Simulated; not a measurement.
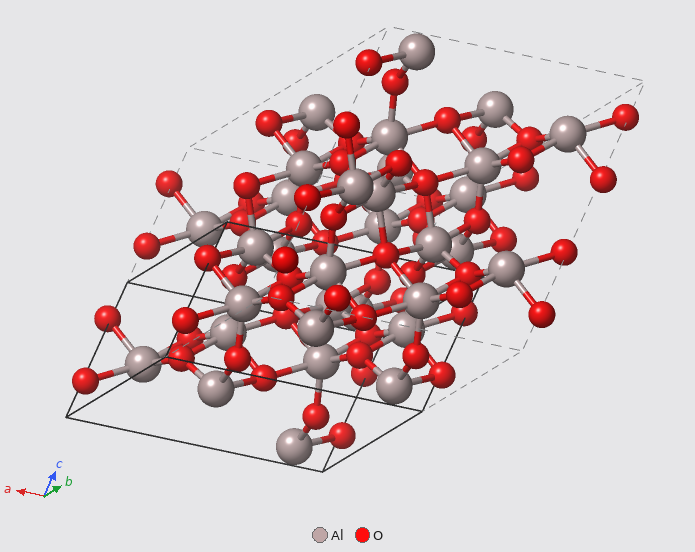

Structure drawing (ball-and-stick), viewed from a general direction. One conventional unit cell is drawn solid; the view covers 1×2×2 cells. Cell: a = 8.660 Å, b = 5.690 Å, c = 5.049 Å, α = 90.00°, β = 114.24°, γ = 90.00°.

Write a short crystallographic description.

The structure is one of Al2O3. Space group C2/c (No. 15), lattice base-centred monoclinic. Content of the cell: 8 Al, 12 O (Z = 4). The coordination shell of Al holds five O in a distorted trigonal bipyramidal arrangement at about 1.8 to 2.0 Å. O takes two kinds of site: 8f with three Al at about 1.8 to 1.9 Å; 4e with four Al at about 1.9 to 2.0 Å. Not all metal-metal contacts are counted. The bonds build a three-dimensional framework.

Provenance: a structure listed in the Materials Project. The structure drawn was relaxed with the program, DFT LDA, scalar-relativistic, plane waves, PAW.

Cost: a run of the LDA cell relaxation behind this (10 atoms in its input) took 57 s on 2 threads of virtual AMD Turin (Zen 5), with a peak memory of 0.55 GiB. The host was shared, so the time is rough. The program was a development build.
